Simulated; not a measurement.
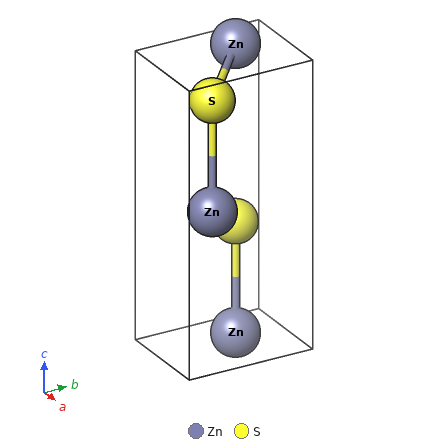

System: ZnS, space group P6_3mc (No. 186). The picture shows the conventional cell.

The given structure:
```xyz
4
Lattice="3.8110 0.0000 0.0000 -1.9055 3.3004 0.0000 0.0000 0.0000 6.2340" Properties=species:S:1:pos:R:3 pbc="T T T"
Zn    0.0000    2.2003    0.0000
Zn    1.9055    1.1001    3.1170
S     0.0000    2.2003    2.4001
S     1.9055    1.1001    5.5171
```

How it was computed, with an electronic-structure code: volume and cell lengths of one structure relaxed by several density functionals; plane waves with PAW datasets, Γ-centred k mesh. All runs: no spin polarisation.

occupations Gaussian; smearing width 0.02 eV.

The space group named is that of the starting cell.

What does the calculation give for the volume by functional? The cases: PBE; LDA; PBE+D3(BJ).

LDA gives 18.59 Å³/atom, PBE+D3(BJ) 19.44 Å³/atom and PBE 20.19 Å³/atom. The gap on the k mesh, in eV, is 2.078 for PBE, 2.192 for LDA and 2.240 for PBE+D3(BJ).

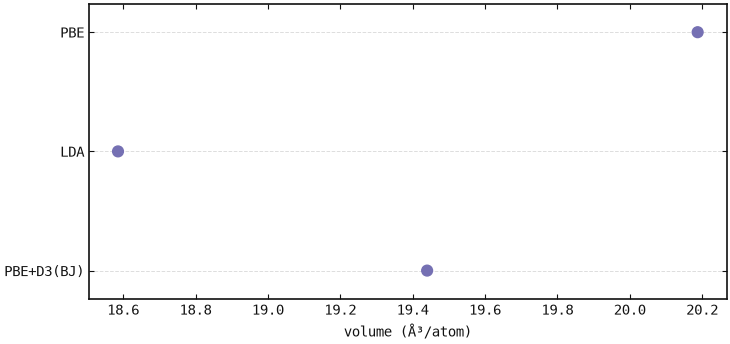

Note: odd k mesh can miss points on the zone edge.

Wall times with 4 atoms in the input, where recorded: PBE+D3(BJ) cell relaxation, 41 s; PBE cell relaxation, 46 s; LDA cell relaxation, 49 s. They ran on one thread of Arm Neoverse V2. The times give a sense of scale, and aren't a controlled comparison. The hosts were shared with other jobs. The program was a development build.
